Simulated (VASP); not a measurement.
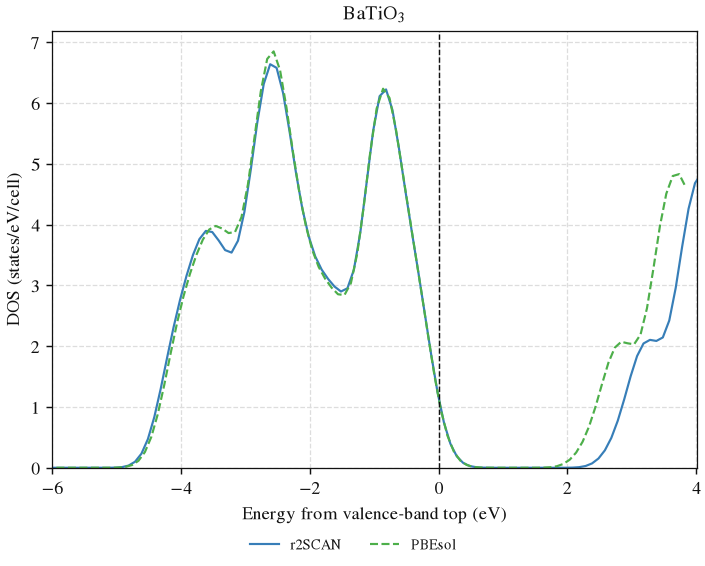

Total densities of states of BaTiO3, space group R3m, 5 atoms in the primitive cell (a = 5.656 Å, c = 6.952 Å (hexagonal axes)), by two methods on the same cell. The DOS curves are built from the levels of the k mesh with Gaussians 0.55 eV wide, which also blur the band edges; ripples of that width can come from the mesh. Each is counted from its own valence-band top.

Q: How do the methods compare?

A: r2SCAN gives a gap of 2.71 eV and PBEsol gives a gap of 2.27 eV.

Settings. r2SCAN: VASP PAW PBE potentials, release 64 (Ba_sv, Ti_sv, O), no spin polarisation, no spin-orbit coupling, 6×6×6 k mesh, 520 eV cutoff, Gaussian smearing of 0.02 eV (VASP). PBEsol: VASP PAW PBE potentials, release 64 (Ba_sv, Ti_sv, O), no spin polarisation, no spin-orbit coupling, 6×6×6 k mesh, 520 eV cutoff, Gaussian smearing of 0.02 eV (VASP).

Gaps are the smallest over all k points computed. The PAW data sets were made with another functional. LDA, GGA and most meta-GGA functionals understate gaps. The cell was derived from a database entry in an earlier step, so it needn't be the measured one.

Wall times with 5 atoms in the input: PBEsol band structure, 53 s; r2SCAN band structure, 3.3 min. They ran on one MPI rank of Intel Xeon 6975P-C (Granite Rapids). Launch command: `mpirun -np 1 vasp_std > vasp.out`. Each time covers all that its run computed. The hosts were shared with other jobs.
